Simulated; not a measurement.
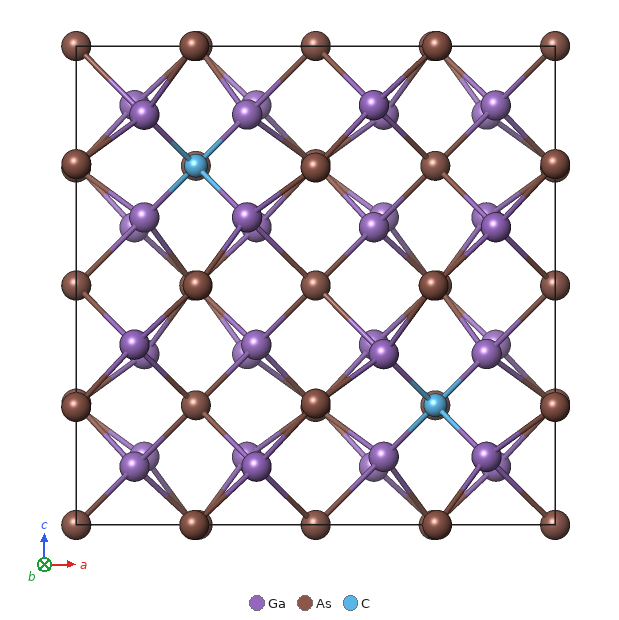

The image is a ball-and-stick drawing of a crystal, viewed along the b axis. Atoms at the boundary of the drawn cell (a repeat of the simulation cell) (the box) are drawn once for each face, edge or corner they touch.

The lattice constants are a = 11.207 Å, b = 11.207 Å, c = 11.207 Å, α = 90.00°, β = 90.00°, γ = 90.00°.

The composition is Ga₈As₇C.

Q: What lies around C?

A: Each C has four Ga in a tetrahedral arrangement at about 2.1 Å.

Q: What is the coordination of As?

A: Four Ga in a distorted tetrahedral arrangement at about 2.4 to 2.5 Å.

Q: In how many dimensions do the bonds extend?

A: The bonds build a three-dimensional framework.

Provenance: a structure listed in the Materials Project, repeated into a supercell with a point defect put in. The atoms were relaxed in a fixed cell with the program, DFT LDA, scalar-relativistic, plane waves, PAW.

Run time: the LDA relaxation behind this (16 atoms in its input) needed 12 min on 4 threads of Intel Xeon at 2.7 GHz, with a peak memory of 1.8 GiB. The host was shared, and the program was a development build.
